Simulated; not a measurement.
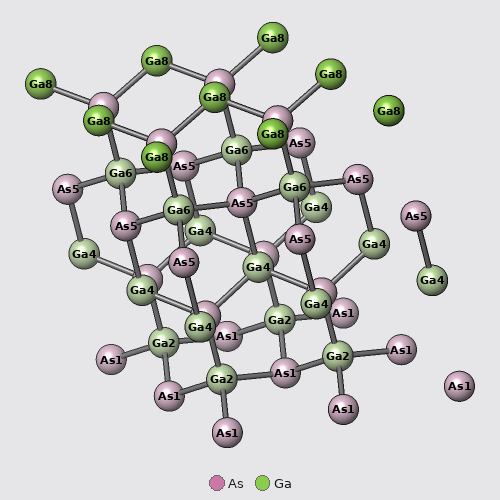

The system is H on a GaAs(001) slab cut from the P6_3mc phase, its upper half relaxed before the scan (8 atoms of substrate and one adsorbate in a 1 × 1 cell); the picture shows it without the atoms that are moved over the map. H is moved over the surface cell; relaxed at each place: the height of the adsorbate's atoms; substrate rigid; the origin of the map has the adsorbate above Ga8. Places are given modulo a cell vector. The map is drawn in real space over the plane of the surface. The scan uses a 9 × 9 grid; 19 points were computed and 62 follow by symmetry. Energies are in eV, from the lowest grid point. At some places the adsorbate sinks to or below the level of the top layer. The magnetic moment jumps between some neighbouring points. With one adsorbate in each 1 × 1 cell, its nearest image is 4.0 Å away, so neighbouring adsorbates interact. Computed with DFT PBE, scalar-relativistic, plane waves, PAW. Settings: cutoff 420 eV, k-mesh 9×9×1, gaussian smearing 0.05 eV, spin-polarised.

Range: position of H9 along the first surface vector from 0.000 to 0.889; position of H9 along the second surface vector from 0.000 to 0.889.

What will the energy surface look like?

Answer. The lowest grid point is at the top site over a surface Ga atom, (0/9, 0/9) of the cell vectors. The highest grid point, a threefold hollow over a second-layer As atom, (3/9, 6/9) of the cell vectors, lies 2.17 eV above the lowest. At the lowest point the adsorbate has 1 Ga at 1.57 Å as nearest neighbours, at the highest 1 As at 1.62 Å. Its relaxed height above the top atom is 1.57 Å at the lowest and 0.87 Å at the highest point.

| second ↓, first → | 0/9 | 1/9 | 2/9 | 3/9 | 4/9 | 5/9 | 6/9 | 7/9 | 8/9 |
| --- | --- | --- | --- | --- | --- | --- | --- | --- | --- |
| 8/9 | 0.08 | 0.28 | 0.74 | 1.49 | 1.97 | 1.49 | 0.74 | 0.28 | 0.08 |
| 7/9 | 0.37 | 0.74 | 1.40 | 2.03 | 2.03 | 1.40 | 0.74 | 0.37 | 0.26 |
| 6/9 | 0.96 | 1.49 | 2.03 | 2.17 | 2.03 | 1.49 | 0.96 | 0.68 | 0.68 |
| 5/9 | 1.69 | 1.97 | 2.03 | 2.03 | 1.97 | 1.69 | 1.67 | 1.66 | 1.67 |
| 4/9 | 1.69 | 1.49 | 1.40 | 1.49 | 1.69 | 1.66 | 1.74 | 1.74 | 1.66 |
| 3/9 | 0.96 | 0.74 | 0.74 | 0.96 | 1.67 | 1.74 | 1.81 | 1.74 | 1.67 |
| 2/9 | 0.37 | 0.28 | 0.37 | 0.68 | 1.66 | 1.74 | 1.74 | 1.66 | 0.68 |
| 1/9 | 0.08 | 0.08 | 0.26 | 0.68 | 1.67 | 1.66 | 1.67 | 0.68 | 0.26 |
| 0/9 | 0.00 | 0.08 | 0.37 | 0.96 | 1.69 | 1.69 | 0.96 | 0.37 | 0.08 |

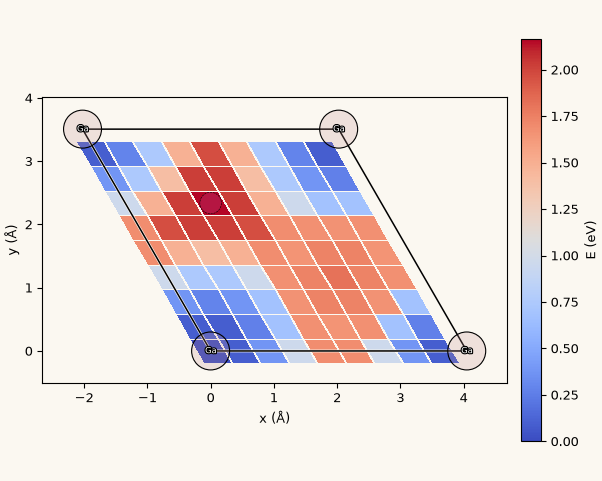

In the figure: one coloured cell a grid point, labelled circles for the atoms of the top layer and small ones for the second layer, the outline of one cell of the plane.

Time for the 19 points that were run: 31 min on 4 threads of AMD EPYC 9R45 96-Core Processor (Zen 5), on a shared host.

PAW datasets: the set soft_1.
